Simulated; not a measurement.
# LiH (Fm-3m): reference runs

How does LiH come out in PBE? The cell is run as given and disturbed.

Program: an electronic-structure code. These are calculated values, not measurements. Logs are shortened: lines on timing, memory, paths and dates and some standing lists are left out, and cuts for length are marked.

## Step 1: The crystal as given

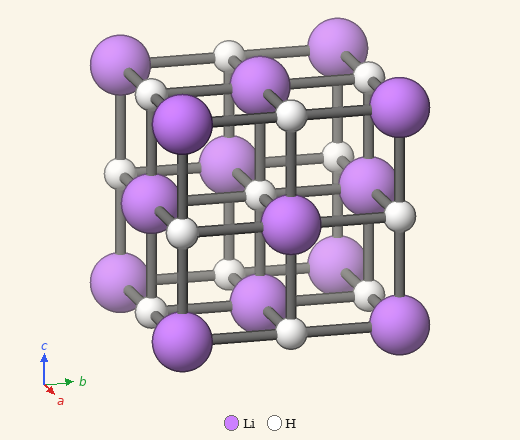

The structure, seen slightly off an axis (lithium purple, hydrogen white).

## Step 2: Single point, PBE

File input.yaml:

```yaml
crystal:
  lattice:
    - [0.0, 2.03675, 2.03675]
    - [2.03675, 0.0, 2.03675]
    - [2.03675, 2.03675, 0.0]
  atoms:
    - { symbol: Li, position: [0.0, 0.0, 0.0] }
    - { symbol: H, position: [0.5, 0.5, 0.5] }
hamiltonian:
  xc: pbe
  pseudopotentials: { kind: paw }
kpoints:
  mp_grid: { grid: [11, 11, 11] }
scf:
  occupations: { method: fermi_dirac, width: 0.05 }
output:
  forces: true
  stress: true
  eigenvalues: true
```

Potentials or basis: built-in PAW.

Run with:

```bash
$ dft run input.yaml --threads 1 --pin off --max-ram 2560MiB --backend cpu --events-out ev --progress --plain --runs-dir out
```

What it wrote:

```text
Warning: RAYON_NUM_THREADS=1 ignored (pool sized by the plan → 1); use --threads N
Engine: dft, x86_64-unknown-linux-gnu
Pseudopotentials: kind: paw
Pseudopotential: Li, paw, valence charge 3, recommended cutoff 420 eV (normal), Li.paw
Pseudopotential: H, paw, valence charge 1, recommended cutoff 420 eV (normal), H.paw
Functional definition: PBE
  parameter kappa = 0.804
  parameter beta = 0.06672455060314922
  exchange = pbe_x(kappa = kappa, mu = beta*pi^2/3)
  correlation = pbe_c(beta = beta)
Crystal: 2 atoms, lattice volume = 16.898 Å³
Basis set: ecut = 420 eV, 331 PW (Γ), exchange–correlation on 40×40×40 points (8 copies of the dense FFT grid, shifted against one another)
Bands: 6, of which v1, the nominal top of the filled ones, is band 2 counted from 1 (1 counted from 0)
Symmetry: 48 space group operations
Space group: Fm-3m (ITA 225), of the structure as read, at distance tolerance 2.6e-5 Å
k-points: 56 of 1331
Non-local potential: Li, projectors of the file, l = 0: 3, l = 1: 2, l = 2: 1
Non-local potential: H, projectors of the file, l = 0: 2, l = 1: 1
PAW form: soft (Blöchl's): semilocal exchange-correlation on the pseudo side does not see the compensation charge
PAW one-centre angular grid: Li, 110 points (default); XC on 64 Gauss nodes
PAW one-centre angular grid: H, 110 points (default); XC on 64 Gauss nodes
Initial density: superposition of atomic densities (neutral atoms: chi_scale 0, normalization atom), corrected by the library's trained network
Initial wavefunctions: pseudopotential atomic-orbital guess
Functional: x = pbe(κ = 0.804, μ = 0.2195149727645171), c = pbe(β = 0.06672455060314922)
SCF iter   1: F=—  HF=-221.387364 eV  |F-HF|=—  |Δ(HF+E_count)|=         —  Δρ=9.20e-4  dr2=7.09e-5  ethr=1.77e-3  ⟨swp⟩=4.8  Hψ=2680  notcnv=0
preconditioner: auto → none  [insulator: Δε(μ)=3.192 eV  Ē_g=13.715 eV  σ=0.050 eV  W_gap=1.00  n_scr=0 (ndim 8)  ℏωp=12.8 eV  f_vac=0.000  D(μ)=0.00/eV (n_scr^D=0)  ε∞_Penn≈1.9]
SCF iter   2: F=—  HF=-221.387391 eV  |F-HF|=—  |Δ(HF+E_count)|=   2.71e-5  Δρ=3.90e-4  dr2=1.11e-5  ethr=1.77e-6  ⟨swp⟩=1.8  Hψ=826  notcnv=0
SCF iter   3: F=—  HF=-221.387408 eV  |F-HF|=—  |Δ(HF+E_count)|=   1.67e-5  Δρ=5.74e-5  dr2=3.75e-7  ethr=2.79e-7  ⟨swp⟩=2.0  Hψ=392  notcnv=0
iter 4 did not close the SCF: its close was put off for the readings that it lacked (scf_convergence_deferred on its scf_iter line)
SCF iter   4: F=-221.387409 eV  HF=-221.387409 eV  |F-HF|=1.67e-9  |Δ(HF+E_count)|=   8.01e-7  Δρ=7.05e-6  dr2=5.34e-9  ethr=9.36e-9  ⟨swp⟩=2.0  Hψ=392  notcnv=0
iter 5 did not close the SCF: its close was put off for the readings that it lacked (scf_convergence_deferred on its scf_iter line)
SCF iter   5: F=-221.387409 eV  HF=-221.387409 eV  |F-HF|=2.67e-11  |Δ(HF+E_count)|=  2.45e-10  Δρ=5.99e-7  dr2=4.80e-11  ethr=1.33e-10  ⟨swp⟩=2.0  Hψ=413  notcnv=0
SCF iter   6: F=-221.387409 eV  HF=-221.387409 eV  |F-HF|=1.99e-13  |Δ(HF+E_count)|=  3.54e-11  Δρ=8.45e-8  dr2=1.11e-12  ethr=1.20e-12  ⟨swp⟩=1.0  Hψ=898  notcnv=0
SCF 1 converged in 6 iterations: F = -221.387409 eV  dr2 = 1.11e-12
SCF converged after 6 iterations
Free energy (F): -221.387409 eV
Harris-Foulkes:  -221.387409 eV  (|F-HF|=1.99e-13)
Internal energy: -221.387409 eV  (E = F + TS)
E sigma→0 (E₀):  -221.387409 eV
Fermi energy:    2.051373 eV
--- Per-component energies (eV) ---
  E_band       = -91.087078
  E_kinetic    = 35.604186
  E_local      = -126.380075  (includes V_loc(G=0)·N_el)
  E_nonlocal   = -31.778962
  E_hartree    = 35.368337
  E_xc         = -20.073221
  E_vxc        = -25.907067  (∫ρ·V_xc dr)
  E_paw        = -21.533727  (= ΣΔE_a)
  E_vpaw       = -13.360803  (= ΣTr[D̂ρ^β])
  E_aug_tail   = -0.001031  (compensation charges beyond the density's cutoff)
  E_ewald      = -92.592916
  E_smearing   = -0.000000  (= −TS)
  E_closure    = -0.000000  (closes the sum)
  Σ components = -221.387409   (vs F -221.387409, Δ=0.00e0)
--- Forces (eV/Å), atoms counted from 1 ---
  atom   1  Li    -0.00000000    -0.00000000    -0.00000000
  atom   2  H      0.00000000    -0.00000000    -0.00000000
  max |Σ_I F_I| component: 1.38e-30 eV/Å
--- Stress (GPa, compression-positive) ---
       -1.653100       0.000000      -0.000000
        0.000000      -1.653100      -0.000000
       -0.000000      -0.000000      -1.653100
  P = ⅓ Tr σ = -1.6531 GPa (-16.531 kbar)
--- Band table (eV; the first three rows and the last of 56) ---
  k-point 0: bands = ["-43.8333", "-4.7739", "15.9628", "17.8813", "17.8813", "17.8813"]
  k-point 1: bands = ["-43.8303", "-4.6299", "14.8447", "17.0015", "17.5665", "17.5665"]
  k-point 2: bands = ["-43.8221", "-4.2060", "12.1152", "15.8341", "17.0112", "17.0112"]
  k-point 55: bands = ["-43.7833", "0.1477", "5.4085", "6.2935", "11.9751", "17.4163"]
```

Wall time 0.67 s (1 thread of AMD EPYC 9R45 (Zen 5), shared host); peak memory 0.38 GiB.

Results:

```
Free energy            : -221.3874 eV
Pressure               : -1.7 GPa
Band gap on the k mesh : 3.21 eV, direct
```

Levels at points of the mesh, in eV from the valence-band top:
| k point | band 1 | band 2 | band 3 | band 4 | band 5 |
| --- | --- | --- | --- | --- | --- |
| (0.00, 0.00, 0.00) | -44.28 | -5.22 | 15.52 | 17.44 | 17.44 |

Caveat: odd divisions of the mesh miss points on the zone boundary, where band edges often lie, so the gap on the mesh can be too wide. A k mesh can miss the band edges.

## Step 3: Single point, PBE (atoms moved at random, drawn with an rms of 0.05 Å)

Edit input.yaml of step 2 so:

```diff
@@ -6,4 +6,4 @@
   atoms:
-    - { symbol: Li, position: [0.0, 0.0, 0.0] }
-    - { symbol: H, position: [0.5, 0.5, 0.5] }
+    - { symbol: Li, position: [0.012229, -0.003892, 0.000388] }
+    - { symbol: H, position: [0.496686, 0.498115, 0.504653] }
 hamiltonian:
```

Potentials or basis: built-in PAW.

Run with:

```bash
$ dft run input.yaml --threads 1 --pin off --max-ram 2560MiB --backend cpu --events-out ev --progress --plain --runs-dir out
```

What it wrote:

```text
Warning: RAYON_NUM_THREADS=1 ignored (pool sized by the plan → 1); use --threads N
Engine: dft, x86_64-unknown-linux-gnu
Pseudopotentials: kind: paw
Pseudopotential: Li, paw, valence charge 3, recommended cutoff 420 eV (normal), Li.paw
Pseudopotential: H, paw, valence charge 1, recommended cutoff 420 eV (normal), H.paw
Functional definition: PBE
  parameter kappa = 0.804
  parameter beta = 0.06672455060314922
  exchange = pbe_x(kappa = kappa, mu = beta*pi^2/3)
  correlation = pbe_c(beta = beta)
Crystal: 2 atoms, lattice volume = 16.898 Å³
Basis set: ecut = 420 eV, 331 PW (Γ), exchange–correlation on 40×40×40 points (8 copies of the dense FFT grid, shifted against one another)
Bands: 6, of which v1, the nominal top of the filled ones, is band 2 counted from 1 (1 counted from 0)
Symmetry: 1 space group operations
Space group: P1 (ITA 1), of the structure as read, at distance tolerance 2.6e-5 Å
k-points: 666 of 1331 (time reversal used)
Non-local potential: Li, projectors of the file, l = 0: 3, l = 1: 2, l = 2: 1
Non-local potential: H, projectors of the file, l = 0: 2, l = 1: 1
PAW form: soft (Blöchl's): semilocal exchange-correlation on the pseudo side does not see the compensation charge
PAW one-centre angular grid: Li, 110 points (default); XC on 64 Gauss nodes
PAW one-centre angular grid: H, 110 points (default); XC on 64 Gauss nodes
Initial density: superposition of atomic densities (neutral atoms: chi_scale 0, normalization atom), corrected by the library's trained network
Initial wavefunctions: pseudopotential atomic-orbital guess
Functional: x = pbe(κ = 0.804, μ = 0.2195149727645171), c = pbe(β = 0.06672455060314922)
SCF iter   1: F=—  HF=-221.386691 eV  |F-HF|=—  |Δ(HF+E_count)|=         —  Δρ=9.26e-4  dr2=7.36e-5  ethr=1.77e-3  ⟨swp⟩=4.9  Hψ=31956  notcnv=0
preconditioner: auto → none  [insulator: Δε(μ)=3.195 eV  Ē_g=13.716 eV  σ=0.050 eV  W_gap=1.00  n_scr=0 (ndim 8)  ℏωp=12.8 eV  f_vac=0.000  D(μ)=0.00/eV (n_scr^D=0)  ε∞_Penn≈1.9]
SCF iter   2: F=—  HF=-221.386719 eV  |F-HF|=—  |Δ(HF+E_count)|=   2.77e-5  Δρ=3.97e-4  dr2=1.22e-5  ethr=1.84e-6  ⟨swp⟩=1.8  Hψ=9868  notcnv=0
SCF iter   3: F=—  HF=-221.386735 eV  |F-HF|=—  |Δ(HF+E_count)|=   1.62e-5  Δρ=5.56e-5  dr2=3.85e-7  ethr=3.04e-7  ⟨swp⟩=2.0  Hψ=4662  notcnv=0
iter 4 did not close the SCF: its close was put off for the readings that it lacked (scf_convergence_deferred on its scf_iter line)
SCF iter   4: F=-221.386736 eV  HF=-221.386736 eV  |F-HF|=8.33e-9  |Δ(HF+E_count)|=   6.70e-7  Δρ=1.13e-5  dr2=1.57e-8  ethr=9.63e-9  ⟨swp⟩=2.0  Hψ=4662  notcnv=0
iter 5 did not close the SCF: its close was put off for the readings that it lacked (scf_convergence_deferred on its scf_iter line)
SCF iter   5: F=-221.386736 eV  HF=-221.386736 eV  |F-HF|=4.81e-11  |Δ(HF+E_count)|=   5.03e-9  Δρ=1.04e-6  dr2=8.67e-11  ethr=3.93e-10  ⟨swp⟩=1.5  Hψ=4305  notcnv=0
SCF iter   6: F=-221.386736 eV  HF=-221.386736 eV  |F-HF|=4.26e-13  |Δ(HF+E_count)|=  8.58e-11  Δρ=7.96e-8  dr2=8.86e-13  ethr=2.17e-12  ⟨swp⟩=1.0  Hψ=10776  notcnv=0
SCF 1 converged in 6 iterations: F = -221.386736 eV  dr2 = 8.86e-13
SCF converged after 6 iterations
Free energy (F): -221.386736 eV
Harris-Foulkes:  -221.386736 eV  (|F-HF|=4.26e-13)
Internal energy: -221.386736 eV  (E = F + TS)
E sigma→0 (E₀):  -221.386736 eV
Fermi energy:    2.051905 eV
--- Per-component energies (eV) ---
  E_band       = -91.086570
  E_kinetic    = 35.608048
  E_local      = -126.398343  (includes V_loc(G=0)·N_el)
  E_nonlocal   = -31.778236
  E_hartree    = 35.376136
  E_xc         = -20.074202
  E_vxc        = -25.908344  (∫ρ·V_xc dr)
  E_paw        = -21.533950  (= ΣΔE_a)
  E_vpaw       = -13.360930  (= ΣTr[D̂ρ^β])
  E_aug_tail   = -0.001037  (compensation charges beyond the density's cutoff)
  E_ewald      = -92.585152
  E_smearing   = -0.000000  (= −TS)
  E_closure    = -0.000000  (closes the sum)
  Σ components = -221.386736   (vs F -221.386736, Δ=0.00e0)
--- Forces (eV/Å), atoms counted from 1 ---
  atom   1  Li     0.01178790    -0.02129553    -0.02563509
  atom   2  H     -0.01178796     0.02129564     0.02563523
  max |Σ_I F_I| component: 1.36e-7 eV/Å
--- Stress (GPa, compression-positive) ---
       -1.657650       0.001783       0.002147
        0.001783      -1.629818      -0.003879
        0.002147      -0.003879      -1.612058
  P = ⅓ Tr σ = -1.6332 GPa (-16.332 kbar)
--- Band table (eV; the first three rows and the last of 666) ---
  k-point 0: bands = ["-43.8327", "-4.7736", "15.9311", "17.8798", "17.8824", "17.9215"]
  k-point 1: bands = ["-43.8297", "-4.6295", "14.8305", "16.9749", "17.5662", "17.6141"]
  k-point 2: bands = ["-43.8215", "-4.2058", "12.1113", "15.8173", "17.0102", "17.0369"]
  k-point 665: bands = ["-43.7931", "-1.8534", "5.3349", "12.4738", "15.6404", "15.8871"]
```

Wall time 2 s (1 thread of AMD EPYC 9R45 (Zen 5), shared host); peak memory 0.51 GiB.

What came out:

- Free energy: -221.3867 eV
- Pressure: -1.6 GPa
- Largest force: 0.035 eV/Å
- Band gap on the k mesh: 3.21 eV, direct

Forces on the atoms (eV/Å):
```
Li   0.012 -0.021 -0.026
H   -0.012  0.021  0.026
```

Caveat: odd divisions of the mesh miss points on the zone boundary, where band edges often lie, so the gap on the mesh can be too wide. A k mesh can miss the band edges.
